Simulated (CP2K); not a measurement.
System: rocksalt NaCl, space group Fm-3m (No. 225), 2 atoms in the primitive cell. The cell is scaled uniformly. Computed with CP2K 2026.2: PBEsol, POTENTIAL_UZH Cl GTH-PBE-q7, Na GTH-PBE-q9; TZVP-MOLOPT-PBE-GTH basis, no spin polarisation, no spin-orbit coupling, 8×8×8 k mesh.

At a = 5.588 Å the lowest conduction levels at the points plotted lie 4.99 eV (Γ), 7.22 eV (L), 7.74 eV (X) and 8.70 eV (K) above the valence top at Γ.

> How does each level move from a = 5.474 Å to a = 5.698 Å?

Γ falls by 0.46 eV, L falls by 0.20 eV, X falls by 0.44 eV and K falls by 0.32 eV. Straight lines against ln V have slopes of −3.9 eV at Γ, −1.7 eV at L, −3.7 eV at X and −2.7 eV at K. The lowest is the one at Γ, over the whole range, so among these points the gap stays direct.

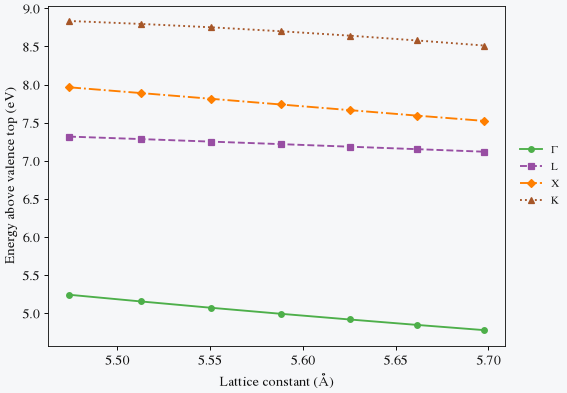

Lowest conduction level at each named k point, counted from the valence-band top at Γ.

```
       cell  Γ (eV)  L (eV)  X (eV)  K (eV)
a = 5.474 Å    5.24    7.32    7.96    8.83
a = 5.513 Å    5.15    7.28    7.89    8.80
a = 5.551 Å    5.07    7.25    7.81    8.75
a = 5.588 Å    4.99    7.22    7.74    8.70
a = 5.625 Å    4.92    7.18    7.66    8.64
a = 5.662 Å    4.85    7.15    7.59    8.58
a = 5.698 Å    4.78    7.12    7.52    8.51
```

The potentials were made for another functional. The basis of atomic orbitals isn't converged, which shifts gaps and empty levels. LDA, GGA and most meta-GGA functionals understate gaps. The cell is a database's computed one.

Timing: 7 timed runs behind this (PBEsol single point; inputs of 2 atoms) took 25 to 30 s of wall time each (median 28 s), on 2 threads of Intel Xeon Platinum 8175M (Skylake/Cascade Lake). Launch command: `OMP_NUM_THREADS=2 cp2k.psmp -i nacl_eos.inp -o nacl_eos.out`. The hosts were shared with other jobs, which can slow a run.
